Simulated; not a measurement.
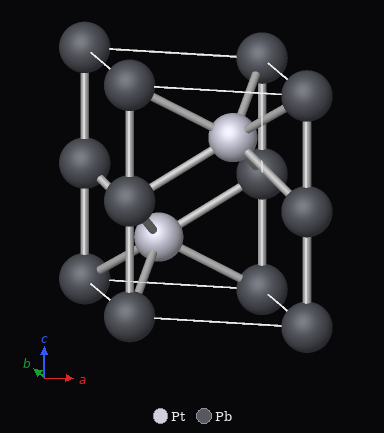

Ball-and-stick drawing of the structure, looking slightly off an axis. The frame is the simulation cell; atoms at its boundary are shown with their periodic copies.

Theory: DFT, PAW plane waves, PBE. Numerical settings: an energy cutoff of 420 eV, k-grid 9×9×6, Fermi-Dirac smearing of 0.035 eV, no spin polarisation. The pressure of the cell is 11 GPa.

### Give the Bader charge of each element.

Pt -0.61 e; Pb +0.61 e.

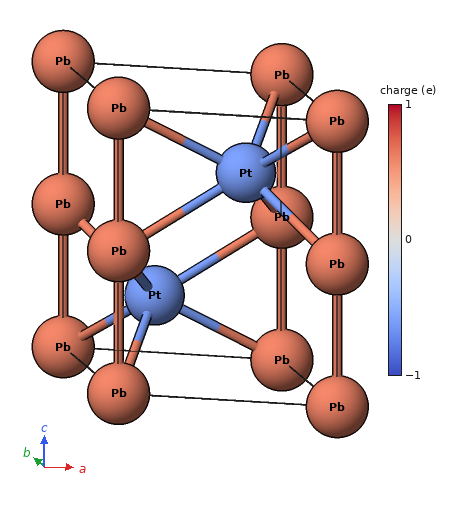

The atoms coloured by those charges.

The structure comes from a structure as deposited in the Crystallography Open Database, scaled to 103.7 % of the listed volume. The atoms were relaxed in a fixed cell with DFT, PAW plane waves, PBE.

At this level of theory the cell isn't at rest (compressed, at 11 GPa), so its distances can differ from those at equilibrium, the more so the softer the solid.

The run behind this (4 atoms in its input) needed 18 s (wall time) on 2 threads of Arm Neoverse V1. The command was `dft run input.yaml --threads 2 --pin off --max-ram 3584MiB --backend cpu --events-out ev --progress --plain --runs-dir out`. The host was shared, so the time is rough. The program was a development build.
